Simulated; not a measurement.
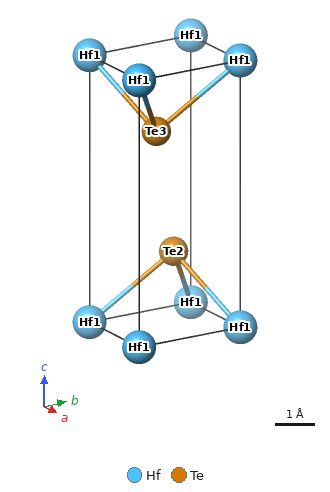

Fig. 1: The structure (ball-and-stick view of the cell of the calculation, seen slightly off an axis; atoms are numbered from 1 in the order of the input). Near neighbours in the crystal (not all of them lie inside the picture): Hf has 6 Te at 2.89 Å; Te has 3 Hf at 2.89 Å.

Single-point calculation of HfTe$_{2}$

- system: HfTe$_{2}$ (P-3m1, 3 atoms in the cell)
- method: DFT PBE, scalar-relativistic, plane waves, PAW, no spin polarisation

The structure derives from a Materials Project entry. It belongs to a series of runs on one base structure; here: structure listed in a database for this formula (P-3m1, No. 164). Figures and captions count atoms from 1; the log counts them from 0 in places.

Input:
```yaml
crystal:
  lattice:
    - [3.9924001523, 0.0, 0.0]
    - [-1.9962000762, 3.457519954, 0.0]
    - [0.0, 0.0, 7.03236271]
  atoms:
    - { symbol: Hf, position: [0.0, 0.0, 0.0] }
    - { symbol: Te, position: [0.33333333, 0.66666667, 0.24730065] }
    - { symbol: Te, position: [0.66666667, 0.33333333, 0.75269935] }
basis:
  ecutwfc: 420
kpoints:
  mp_grid: { grid: [6, 6, 4] }
hamiltonian:
  xc: pbe
scf:
  occupations: { method: gaussian, width: 0.1 }
  lower_state_search: "off"
output:
  forces: true
  stress: true
  eigenvalues: true
```

Hardware: 1 thread of Arm Neoverse N1, 54 GiB of memory available, shared host.

Command:
```bash
dft run input.yaml --threads 1 --pin off --max-ram 2560MiB --backend cpu --events-out ev --progress --plain --runs-dir out
```

What the program printed:
```
Engine: dft, aarch64-unknown-linux-gnu
Pseudopotentials: kind: paw
Pseudopotential: Hf, paw, valence charge 26, recommended cutoff 420 eV (normal), Hf.paw
Pseudopotential: Te, paw, valence charge 16, recommended cutoff 420 eV (normal), Te.paw
Functional definition: PBE
  parameter kappa = 0.804
  parameter beta = 0.06672455060314922
  exchange = pbe_x(kappa = kappa, mu = beta*pi^2/3)
  correlation = pbe_c(beta = beta)
Crystal: 3 atoms, lattice volume = 97.073 Å³
Basis set: ecut = 420 eV, 1943 PW (Γ), exchange–correlation on 54×54×96 points (8 copies of the dense FFT grid, shifted against one another)
Bands: 35, of which v1, the nominal top of the filled ones, is band 29 counted from 1 (28 counted from 0)
Symmetry: 12 space group operations
Space group: P-3m1 (ITA 164), of the structure as read, at distance tolerance 4.6e-5 Å
k-points: 24 of 144
Non-local potential: Hf, projectors of the file, l = 0: 3, l = 1: 2, l = 2: 2, l = 3: 3
Non-local potential: Te, projectors of the file, l = 0: 2, l = 1: 2, l = 2: 2, l = 3: 2
PAW form: soft (Blöchl's): semilocal exchange-correlation on the pseudo side does not see the compensation charge
PAW one-centre angular grid: Hf, 590 points (default); XC on 64 Gauss nodes
PAW one-centre angular grid: Te, 590 points (default); XC on 64 Gauss nodes
Initial density: superposition of atomic densities (neutral atoms: chi_scale 0, normalization atom), corrected by the library's trained network
Initial wavefunctions: pseudopotential atomic-orbital guess
Functional: x = pbe(κ = 0.804, μ = 0.2195149727645171), c = pbe(β = 0.06672455060314922)
SCF iter   1: F=—  HF=-29683.731158 eV  |F-HF|=—  |Δ(HF+E_count)|=         —  Δρ=1.41e-3  dr2=2.27e-3  ethr=1.77e-3  ⟨swp⟩=6.1  Hψ=3236  notcnv=0
preconditioner: auto → LDOS  [insulator: Δε(μ)=0.132 eV  Ē_g=11.449 eV  σ=0.100 eV  W_gap=0.52  n_scr=22 (ndim 8)  ℏωp=20.6 eV  f_vac=0.110  D(μ)=1.24/eV (n_scr^D=2)  ε∞_Penn≈4.3  β→1.0]
SCF iter   2: F=—  HF=-29683.731737 eV  |F-HF|=—  |Δ(HF+E_count)|=   5.79e-4  Δρ=6.66e-4  dr2=6.97e-4  ethr=3.91e-6  ⟨swp⟩=2.6  Hψ=1738  notcnv=0
SCF iter   3: F=—  HF=-29683.731519 eV  |F-HF|=—  |Δ(HF+E_count)|=   2.19e-4  Δρ=2.77e-4  dr2=9.54e-5  ethr=1.20e-6  ⟨swp⟩=2.0  Hψ=1485  notcnv=0
automatic band count: iteration 3 solves 34 bands in place of 35: the levels show a gap, and the empty bands left out lie too high to hold charge; the band table lists the bands solved (type scf.n_extra_bands for more)
SCF iter   4: F=—  HF=-29683.731493 eV  |F-HF|=—  |Δ(HF+E_count)|=   2.56e-5  Δρ=5.87e-5  dr2=4.10e-6  ethr=1.64e-7  ⟨swp⟩=2.0  Hψ=1482  notcnv=0
SCF iter   5: F=—  HF=-29683.731494 eV  |F-HF|=—  |Δ(HF+E_count)|=   5.00e-7  Δρ=2.11e-5  dr2=4.61e-7  ethr=7.07e-9  ⟨swp⟩=2.0  Hψ=1508  notcnv=0
SCF iter   6: F=-29683.731493 eV  HF=-29683.731493 eV  |F-HF|=1.78e-8  |Δ(HF+E_count)|=   1.60e-7  Δρ=6.80e-6  dr2=7.00e-8  ethr=1.72e-10  ⟨swp⟩=7.2  Hψ=3779  notcnv=0
SCF 1 converged in 6 iterations: F = -29683.731493 eV  dr2 = 7.00e-8
  greatest PAW one-centre occupation: 0.998 electrons in one spin orbital (limit 2), on the Hf atom at site 0 (counted from 0), in its partial waves of l = 0
SCF converged after 6 iterations
Free energy (F): -29683.731493 eV
Harris-Foulkes:  -29683.731493 eV  (|F-HF|=1.78e-8)
Internal energy: -29683.725183 eV  (E = F + TS)
E sigma→0 (E₀):  -29683.728338 eV
Entropy (-TS):   -0.006310 eV (-2.103 meV/atom)
Fermi energy:    10.240771 eV
--- Per-component energies (eV) ---
  E_band       = -707.295186
  E_kinetic    = 781.280762
  E_local      = -10685.211363  (includes V_loc(G=0)·N_el)
  E_nonlocal   = -1864.498055
  E_hartree    = 5434.590101
  E_xc         = -547.551131
  E_vxc        = -473.110358  (∫ρ·V_xc dr)
  E_paw        = -16251.606888  (= ΣΔE_a)
  E_vpaw       = 665.055188  (= ΣTr[D̂ρ^β])
  E_aug_tail   = -0.000359  (compensation charges beyond the density's cutoff)
  E_ewald      = -6550.728250
  E_smearing   = -0.006310  (= −TS)
  E_closure    = -0.000000  (closes the sum)
  Σ components = -29683.731493   (vs F -29683.731493, Δ=0.00e0)
--- Forces (eV/Å), atoms counted from 1 ---
  atom   1  Hf     0.00000000     0.00000000     0.00000000
  atom   2  Te    -0.00000000     0.00000000     0.24380712
  atom   3  Te     0.00000000    -0.00000000    -0.24380712
  max |Σ_I F_I| component: 2.78e-17 eV/Å
--- Stress (GPa, compression-positive) ---
        0.114575      -0.000000      -0.000000
       -0.000000       0.114575       0.000000
       -0.000000       0.000000       1.627630
  P = ⅓ Tr σ = 0.6189 GPa (6.189 kbar)
--- Band table (eV; the first three rows and the last of 24) ---
  k-point 0: bands = ["-52.7475", "-26.2086", "-26.2086", "-26.2053", "-26.2053", "-26.1853", "-26.1853", "-26.1844", "-26.1844", "-26.1734", "-26.1724", "-21.3632", "-21.3542", "-21.3542", "-2.7402", "-2.7204", "-2.7176", "-2.7063", "-2.7063", "-2.7011", "-2.7011", "-1.8869", "-0.5943", "5.2457", "7.9884", "7.9884", "9.9552", "10.4800", "10.4800", "11.0537", "11.0764", "11.0764", "14.1758", "14.1758"]
  k-point 1: bands = ["-52.7475", "-26.2087", "-26.2087", "-26.2051", "-26.2051", "-26.1852", "-26.1852", "-26.1845", "-26.1845", "-26.1732", "-26.1725", "-21.3632", "-21.3542", "-21.3542", "-2.7404", "-2.7207", "-2.7176", "-2.7063", "-2.7063", "-2.7011", "-2.7011", "-1.8064", "-0.7378", "5.6458", "8.0054", "8.0054", "8.9429", "10.4141", "10.4141", "11.0698", "11.0698", "11.3978", "14.3298", "14.3298"]
  k-point 2: bands = ["-52.7475", "-26.2089", "-26.2089", "-26.2050", "-26.2050", "-26.1850", "-26.1850", "-26.1846", "-26.1846", "-26.1730", "-26.1728", "-21.3632", "-21.3542", "-21.3542", "-2.7407", "-2.7211", "-2.7176", "-2.7063", "-2.7063", "-2.7011", "-2.7011", "-1.7021", "-0.9018", "6.2465", "7.9928", "8.0229", "8.0229", "10.3503", "10.3503", "11.0628", "11.0628", "11.5235", "14.4946", "14.4946"]
  k-point 23: bands = ["-52.7460", "-26.2077", "-26.2040", "-26.2040", "-26.2027", "-26.1864", "-26.1864", "-26.1850", "-26.1849", "-26.1702", "-26.1702", "-21.4005", "-21.4005", "-21.3403", "-2.7304", "-2.7275", "-2.7082", "-2.7082", "-2.7076", "-2.7076", "-2.7008", "-0.3036", "-0.3036", "6.0261", "6.4022", "6.4022", "7.4608", "8.1693", "8.1693", "11.6761", "12.0273", "12.0273", "14.3997", "14.3997"]
```

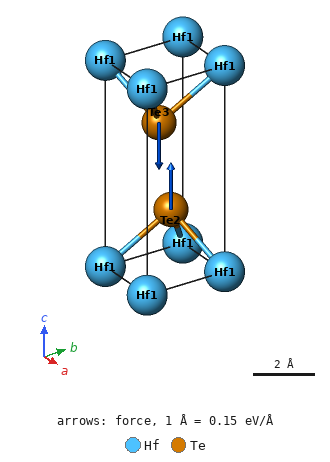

Fig. 2: Forces on the atoms as blue arrows (ball-and-stick view of the cell of the calculation, seen slightly off an axis; atoms are numbered from 1 in the order of the input). The largest act on Te2, Te3 (0.24 eV/Å). The geometry is not a stationary point of this energy.

Key numbers:

- outcome: converged
- space group (tolerance 0.01 Å): P-3m1 (164)
- electrons treated: 58
- free energy: −29683.7315 eV
- Fermi energy: 10.241 eV
- gap on the k-point mesh: none (metallic)
- pressure: 0.62 GPa
- largest force (length of the vector): 0.244 eV/Å
- wall time: 8.1 s
- peak memory: 0.38 GiB

Remarks:

Spin–orbit coupling is left out, which matters for Hf.
